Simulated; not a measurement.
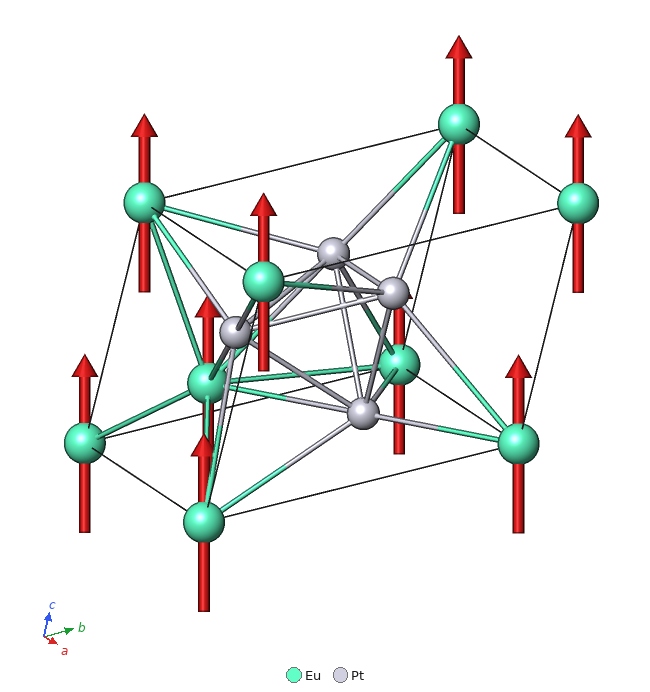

This ball-and-stick model is shown slightly off an axis. The edges of the simulation cell are marked. Arrows are the site magnetic moments above 0.25 μB; longer means larger, and red and blue are up and down (without spin-orbit coupling the axis itself is arbitrary).

This is the lowest state found for EuPt₂. Method used: DFT, PAW plane waves, PBE+U. It ran with a basis cut at 420 eV, the zone sampled with 5×5×5 points, Fermi-Dirac smearing of 0.1 eV, U_eff = 5.42 eV on Eu f, collinear spins.

Name the magnetic order and give the moments.

Ferromagnetic (within this cell). Site moments: 2 Eu +6.9 μB. The net spin moment of the whole cell is 14.1 μB, including what lies between the atoms and on sites without an arrow.

Provenance: a structure as deposited in the Crystallography Open Database, scaled to 102.9 % of the listed volume; not relaxed. It was run through an electronic-structure code as a DFT input.

At this level of theory the cell isn't at rest (compressed, at 7 GPa), so its distances can differ from those at equilibrium, the more so the softer the solid, and its magnetic state may change on relaxation.

The run behind this (6 atoms in its input) took 59 s on one thread (processor not recorded). The program was a development build.
